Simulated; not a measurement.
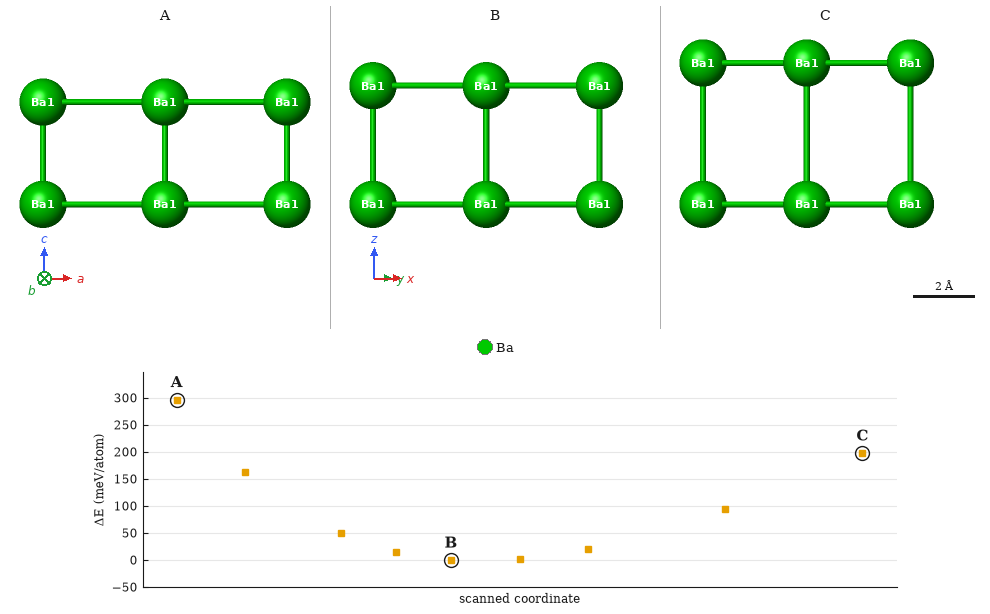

A scan of solid Ba (P6/mmm) along one coordinate. x, y and z are the Cartesian axes of the input. The picture is a ball-and-stick view of the cell of the calculation, repeated 2 × 2 × 1 with one cell outlined, seen along the b axis.

Theory: DFT PBE, scalar-relativistic, plane waves, PAW. (plane-wave cutoff 420 eV; k-point mesh 15 × 15 × 14; occupations gaussian; smearing width 0.15 eV; no spin polarisation). Energies (free energies at the smearing named) are counted from the cell as listed in its source, which wasn't relaxed.

Q: Which coordinate changes from frame to frame?

A: The ratio of the cell's length along z to its lengths across, counted as 1 for the reference, is changed at fixed volume (a c/a path), with the atoms kept at their fractional coordinates. In the frames the relative ratio is 0.80 (A), 1.00 (B), 1.30 (C). Of the computed points the lowest is at the relative ratio 1.00, 0.0 meV/atom. The distortion keeps the space group P6/mmm. At the relative ratio 1.30 the cell of the drawing goes a 4.312 → 3.951 Å, b 4.312 → 3.951 Å, c 3.913 → 4.661 Å.

Timing: 9 of the runs behind this (PBE single point) needed 5.8 to 9.6 s of wall time each (median 6.8 s), on one thread (processor not recorded). The program was a development build.
